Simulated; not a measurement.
# YSi (Cmcm): single point with PBE

Aim: the single point of YSi with PBE.

Everything below comes from runs of the program. Logs are shortened: lines on timing, memory, paths and dates and some standing lists are left out, and cuts for length are marked.

**1. Starting point**

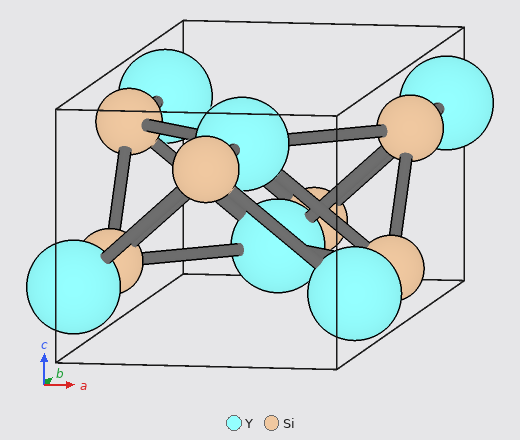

The structure, seen slightly off an axis (yttrium teal, silicon light orange).

The cell is a database's computed one.

**2. Single point, PBE**

The input, input.yaml:

```yaml
crystal:
  lattice:
    - [2.1432990152, -5.2837738283, 0.0]
    - [2.1432990152, 5.2837738283, 0.0]
    - [0.0, 0.0, 3.83365494]
  atoms:
    - { symbol: "Y", position: [0.85937218, 0.14062782, 0.25] }
    - { symbol: "Y", position: [0.14062782, 0.85937218, 0.75] }
    - { symbol: Si, position: [0.57552388, 0.42447612, 0.25] }
    - { symbol: Si, position: [0.42447612, 0.57552388, 0.75] }
hamiltonian:
  xc: pbe
  pseudopotentials: { kind: paw }
kpoints:
  mp_grid: { grid: [7, 7, 7] }
scf:
  occupations: { method: fermi_dirac, width: 0.05 }
basis:
  ecutwfc: "500 eV"
output:
  forces: true
  stress: true
  eigenvalues: true
  write_density: true
  write_potential: true
  elf: true
  volumetric_format: npy
```

Potentials or basis: built-in PAW.

Launch:

```console
> dft run input.yaml --threads 2 --pin off --max-ram 5120MiB --backend cpu --events-out ev --progress --plain --runs-dir out
```

Output:

```text
Warning: RAYON_NUM_THREADS=2 ignored (pool sized by the plan → 2); use --threads N
Engine: dft, aarch64-unknown-linux-gnu
Pseudopotentials: kind: paw
Pseudopotential: Y, paw, valence charge 11, recommended cutoff 420 eV (normal), Y.paw
Pseudopotential: Si, paw, valence charge 4, recommended cutoff 420 eV (normal), Si.paw
Functional definition: PBE
  parameter kappa = 0.804
  parameter beta = 0.06672455060314922
  exchange = pbe_x(kappa = kappa, mu = beta*pi^2/3)
  correlation = pbe_c(beta = beta)
Crystal: 4 atoms, lattice volume = 86.830 Å³
Basis set: ecut = 500 eV, 2205 PW (Γ), exchange–correlation on 90×90×60 points (8 copies of the dense FFT grid, shifted against one another)
Bands: 19, of which v1, the nominal top of the filled ones, is band 15 counted from 1 (14 counted from 0)
Symmetry: 8 space group operations
Space group: Cmcm (ITA 63), of the structure as read, at distance tolerance 4.4e-5 Å
k-points: 64 of 343
Non-local potential: Y, projectors of the file, l = 0: 3, l = 1: 2, l = 2: 2, l = 3: 1
Non-local potential: Si, projectors of the file, l = 0: 2, l = 1: 2, l = 2: 2
PAW form: soft (Blöchl's): semilocal exchange-correlation on the pseudo side does not see the compensation charge
PAW one-centre angular grid: Y, 590 points (default); XC on 64 Gauss nodes
PAW one-centre angular grid: Si, 110 points (default); XC on 64 Gauss nodes
Initial density: superposition of atomic densities (neutral atoms: chi_scale 0, normalization atom), corrected by the library's trained network
Initial wavefunctions: pseudopotential atomic-orbital guess
Functional: x = pbe(κ = 0.804, μ = 0.2195149727645171), c = pbe(β = 0.06672455060314922)
SCF iter   1: F=—  HF=-8972.405239 eV  |F-HF|=—  |Δ(HF+E_count)|=         —  Δρ=1.93e-3  dr2=3.88e-3  ethr=1.77e-3  ⟨swp⟩=6.0  Hψ=6357  notcnv=0
preconditioner: auto → Kerker (q_TF=auto, 2.285 Å⁻¹)  [metal: Δε(μ)=0.026 eV  Ē_g=5.573 eV  σ=0.050 eV  W_gap=0.13  n_scr=20 (ndim 8)  ℏωp=14.9 eV  f_vac=0.000  D(μ)=3.01/eV (n_scr^D=26)]
SCF iter   2: F=—  HF=-8972.404031 eV  |F-HF|=—  |Δ(HF+E_count)|=   1.21e-3  Δρ=1.16e-3  dr2=1.39e-3  ethr=1.29e-5  ⟨swp⟩=2.0  Hψ=2284  notcnv=0
SCF iter   3: F=—  HF=-8972.404124 eV  |F-HF|=—  |Δ(HF+E_count)|=   9.28e-5  Δρ=2.26e-4  dr2=9.36e-5  ethr=4.65e-6  ⟨swp⟩=2.7  Hψ=1629  notcnv=0
SCF iter   4: F=—  HF=-8972.404114 eV  |F-HF|=—  |Δ(HF+E_count)|=   9.80e-6  Δρ=9.87e-5  dr2=1.15e-5  ethr=3.12e-7  ⟨swp⟩=2.7  Hψ=1881  notcnv=0
SCF iter   5: F=—  HF=-8972.404112 eV  |F-HF|=—  |Δ(HF+E_count)|=   1.33e-6  Δρ=1.31e-5  dr2=2.14e-7  ethr=3.84e-8  ⟨swp⟩=2.8  Hψ=2048  notcnv=0
SCF iter   6: F=-8972.404112 eV  HF=-8972.404112 eV  |F-HF|=7.79e-10  |Δ(HF+E_count)|=   7.93e-9  Δρ=2.44e-6  dr2=3.44e-9  ethr=3.33e-10  ⟨swp⟩=9.1  Hψ=8140  notcnv=0
SCF 1 converged in 6 iterations: F = -8972.404112 eV  dr2 = 3.44e-9
SCF converged after 6 iterations
Free energy (F): -8972.404112 eV
Harris-Foulkes:  -8972.404112 eV  (|F-HF|=7.79e-10)
Internal energy: -8972.380586 eV  (E = F + TS)
E sigma→0 (E₀):  -8972.392349 eV
Entropy (-TS):   -0.023526 eV (-5.882 meV/atom)
Fermi energy:    10.517525 eV
--- Per-component energies (eV) ---
  E_band       = -174.165390
  E_kinetic    = 694.411332
  E_local      = -1188.349919  (includes V_loc(G=0)·N_el)
  E_nonlocal   = 150.525567
  E_hartree    = 387.921324
  E_xc         = -459.822755
  E_vxc        = -495.459632  (∫ρ·V_xc dr)
  E_paw        = -6676.045557  (= ΣΔE_a)
  E_vpaw       = -111.135310  (= ΣTr[D̂ρ^β])
  E_aug_tail   = 0.000016  (compensation charges beyond the density's cutoff)
  E_ewald      = -1881.020594
  E_smearing   = -0.023526  (= −TS)
  E_closure    = -0.000000  (closes the sum)
  Σ components = -8972.404112   (vs F -8972.404112, Δ=0.00e0)
--- Forces (eV/Å), atoms counted from 1 ---
  atom   1  Y      0.00000000    -0.02878597     0.00000000
  atom   2  Y      0.00000000     0.02878597     0.00000000
  atom   3  Si     0.00000000    -0.04716719     0.00000000
  atom   4  Si     0.00000000     0.04716719     0.00000000
  max |Σ_I F_I| component: 6.94e-18 eV/Å
--- Stress (GPa, compression-positive) ---
       -0.177424       0.000000       0.000000
        0.000000      -0.132756       0.000000
        0.000000       0.000000       0.293027
  P = ⅓ Tr σ = -0.0057 GPa (-0.057 kbar)
--- Band table (eV; the first three rows and the last of 64) ---
  k-point 0: bands = ["-31.7615", "-31.7022", "-12.0162", "-11.8311", "-11.7659", "-11.7547", "-11.6120", "-11.5922", "0.0843", "4.4995", "7.6729", "8.1176", "8.8186", "9.2275", "10.6981", "11.2343", "12.2550", "13.0659", "13.0740"]
  k-point 1: bands = ["-31.7567", "-31.7032", "-11.9933", "-11.8231", "-11.7927", "-11.7541", "-11.6376", "-11.6288", "0.2997", "4.5581", "7.4826", "7.8508", "8.0994", "10.2678", "10.4284", "10.5211", "11.9437", "12.7725", "13.0669"]
  k-point 2: bands = ["-31.7443", "-31.7072", "-11.9308", "-11.8478", "-11.8028", "-11.7549", "-11.7422", "-11.6778", "0.9233", "4.2634", "6.5969", "8.0915", "8.2569", "9.3701", "9.6710", "10.4809", "12.2536", "12.6204", "13.2286"]
  k-point 63: bands = ["-31.7238", "-31.7207", "-12.0217", "-12.0023", "-11.7913", "-11.7520", "-11.6538", "-11.6340", "2.1472", "3.3442", "6.1477", "7.2502", "8.6440", "9.0105", "10.0962", "10.6605", "11.7605", "12.4013", "12.5549"]
```

Wall time 4.1 s (2 threads of Arm Neoverse V2, shared host); peak memory 0.44 GiB.

What came out:

```yaml
Free_energy: -8972.4041 eV
Pressure: 0.0 GPa
Largest_force: 0.047 eV/Å
Band_gap_on_the_k_mesh: none (metal or under the smearing width)
```

Forces in eV/Å, atoms in the order of the input:
```
Y    0.000 -0.029  0.000
Y    0.000  0.029  0.000
Si   0.000 -0.047  0.000
Si   0.000  0.047  0.000
```

Levels at points of the mesh, in eV from the Fermi level:
```csv
k point,band 12,band 13,band 14,band 15,band 16,band 17,band 18,band 19
"(0.00, 0.00, 0.00)",-2.40,-1.70,-1.29,0.18,0.72,1.74,2.55,2.56
```

The maps below are laid out on the conventional cell.

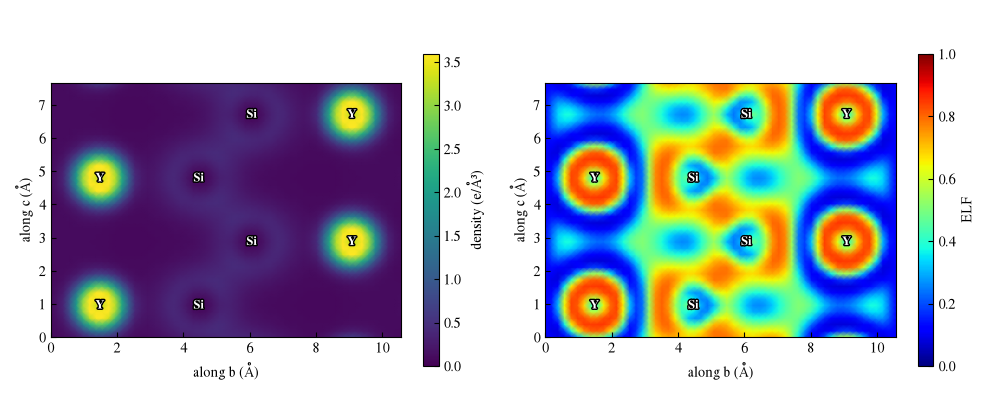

Density (left) and ELF (right) in the bc plane at x = 0.000 (fractional), which holds Y and Si. Only atoms in the plane are labelled. Both are smooth pseudo-fields of the valence electrons: close to the nuclei they are not physical.

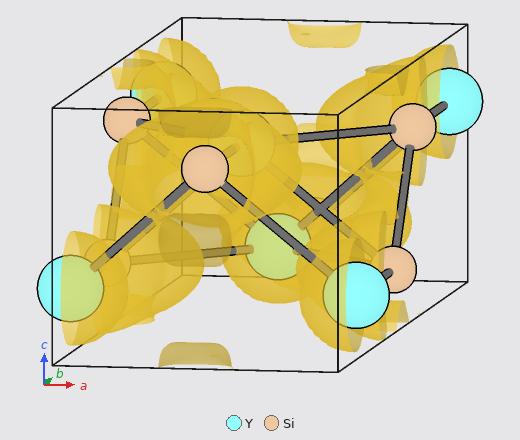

Surface of ELF = 0.73, just under the lower of the main maxima, in one cell; it is cut at the cell's faces.

Maxima of ELF: 0.85 beside Si, off the lines to its neighbours, 1.0 Å from Si; 0.79 on the Si–Si line, 1.2 Å from Si; 0.51 between the atoms, 2.3 Å from Y.
